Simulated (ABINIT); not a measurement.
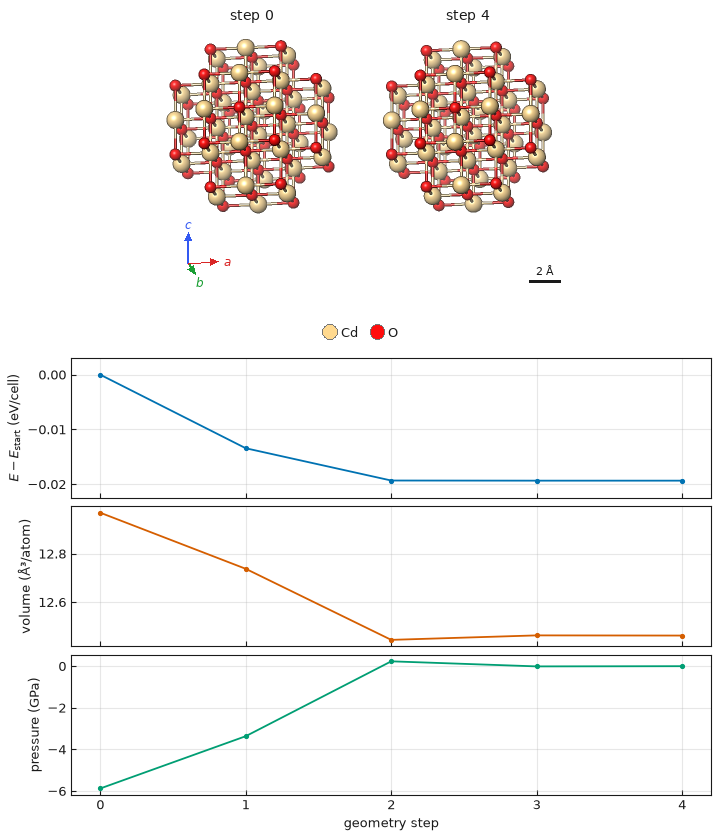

First and last geometry of a relaxation of crystalline CdO (set up in Fm-3m), with the history of the run. A ball-and-stick model of the conventional cell (4 times the calculation's cell), seen from a free direction. Lengths and directions refer to the drawn axes.

The run lets cell and atoms move.

Method: ABINIT 10.8.3, Kohn-Sham DFT of a periodic cell, LDA, PseudoDojo NC SR LDA v0.4.1 standard.

The input:
```
# Pseudopotentials
pp_dirpath "./"
pseudos "Cd.upf, O.upf"

# Structure
acell 3*1.0
rprim
     0.0000000000     4.4399115298     4.4399115298
     4.4399115298     0.0000000000     4.4399115298
     4.4399115298     4.4399115298     0.0000000000
ntypat 2
znucl 48 8
natom 2
typat 1 2
chkprim 0
chksymtnons 0
tolsym 1.0e-6
xred
            0.0            0.0            0.0
            1/2            1/2            1/2

# Plane-wave basis
ecut 51.0
ecutsm 0.5

# k points
kptopt 1
ngkpt 8 8 8
nshiftk 1
shiftk 0.0 0.0 0.0

# Exchange and correlation
ixc 7

# Bands and occupations
nband 17
occopt 3
tsmear 0.05 eV

# SCF cycle
nstep 80
tolvrs 1.0e-12

# Output
iomode 3
prteig 0
prtebands 0
prtwf 0
prtden 0

# Relaxation
ionmov 2
optcell 2
ntime 50
tolmxf 2.0e-5
dilatmx 1.08
```

Launched with:
```bash
mpirun --bind-to none -np 4 abinit run.abi > log 2>&1
```

Q: What do the curves and the structures tell?

A: It converged. After 4 geometry steps the energy has fallen by 19.3 meV per cell of the calculation. All forces vanish by symmetry, so only the cell relaxes. Pressure: −5.87 GPa at the start and 0.00 GPa at the end. No atom moves by more than 0.005 Å relative to the cell. Cell: a = b = c 4.699 → 4.637 Å (−1.3 %). Volume −3.9 %. Near-neighbour distances that change, for instance: Cd–O 2.349 → 2.318 Å. The space group stays Fm-3m (No. 225).

```csv
step,"E − E(0), meV/atom","pressure, GPa","volume, Å³/atom"
0,0.00,-5.87,12.970
1,-6.71,-3.36,12.738
2,-9.66,0.23,12.444
3,-9.67,-0.01,12.463
4,-9.67,0.00,12.462
```

The LDA cell relaxation behind this (2 atoms in its input) took 58 s (wall time) on 4 MPI ranks of Intel Xeon 6975P-C (Granite Rapids). The host was shared, so the time is rough.
